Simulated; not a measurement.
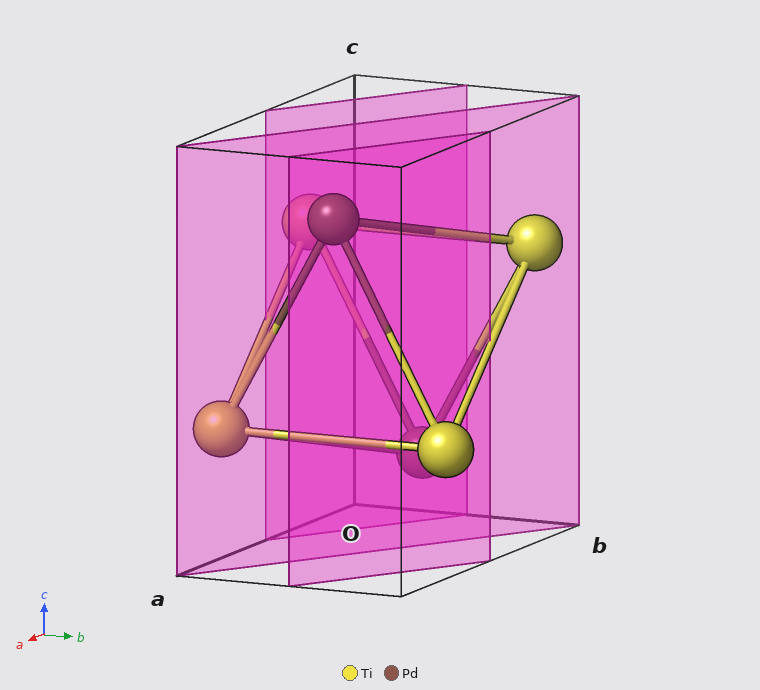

Every member of one family of equally spaced planes, hx + ky + lz = a whole number, that cuts the unit cell is shaded (one member passes through the origin O, touching the cell only at an edge or corner). Crystal: TiPd, the end point of a relaxation at fixed volume with DFT r2SCAN, scalar-relativistic, plane waves, PAW. Geometry calculated from the standardised cell; symmetry tolerance 0.002 Å.

a = 4.482 Å, b = 2.713 Å, c = 4.772 Å, α = 90.00°, β = 90.00°, γ = 90.00°.

Index the planes.

(2 2 0); the opposite sign names the same planes. The member next to the origin meets the axes a at 1/2, b at 1/2, c never.

What is the spacing?

d = 1.161 Å.

Which atoms of the cell lie in these planes (within 0.03 Å)?

No atom.

The space group is Pmma (No. 51). How many reflections hkl are equivalent to this one (itself included), and does it occur?

4 reflections are equivalent in the Laue class mmm. The space group allows the reflection.

The r2SCAN fixed-volume relaxation behind this (4 atoms in its input) needed 78 s of wall time on one thread of AMD EPYC 9R45 (Zen 5). The host was shared, so the time is rough. The program was a development build.
